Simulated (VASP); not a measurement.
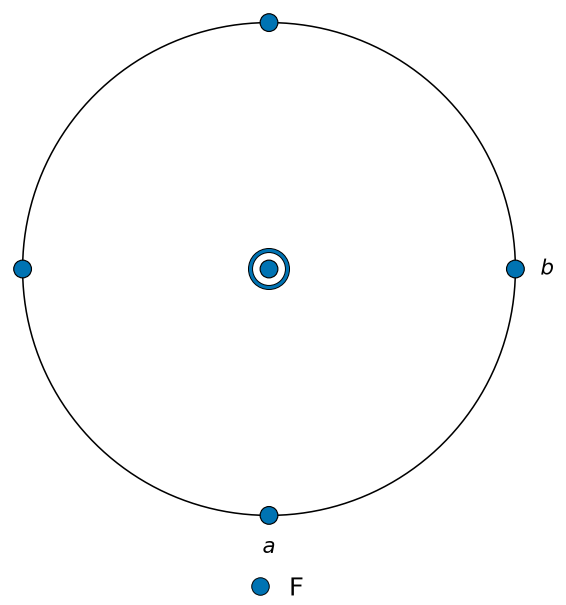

Crystal: ScF3, the end point of a relaxation with VASP Kohn-Sham DFT of a periodic cell, PBE, VASP PAW PBE potentials, recommended in VASP 6.6.1. Directions from one scandium atom at (0, 0, 0) to its bonded neighbours, in stereographic projection down c (filled: above the plane of the page or in it, open: below). Geometry calculated from the standardised cell; symmetry tolerance 0.002 Å.

Neighbours are counted up to 2.60 Å for F.

```
Sc F
1.0
     4.06907    0.00000    0.00000
     0.00000    4.06907    0.00000
     0.00000    0.00000    4.06907
Sc F
1 3
Cartesian
  0.0000 0.0000 0.0000
  0.0000 0.0000 2.0345
  0.0000 2.0345 0.0000
  2.0345 0.0000 0.0000
```

> How many neighbours are there, and at what angles?

6: 6 F at 2.03 Å. Angles between bonds: 90° (12×), 180° (3×).

> What is the site's symmetry in the crystal?

Point group m-3m (Oh), order 48: three fourfold axes, four threefold axes, six twofold axes, nine mirror planes, an inversion centre. In No. 221, Pm-3m this is Wyckoff position 1a.

The PBE cell relaxation behind this (4 atoms in its input) took 78 s of wall time on one MPI rank of Intel Xeon Platinum 8488C (Sapphire Rapids). Command: `mpirun -np 1 vasp_std > vasp.out`. The host was shared with other jobs.
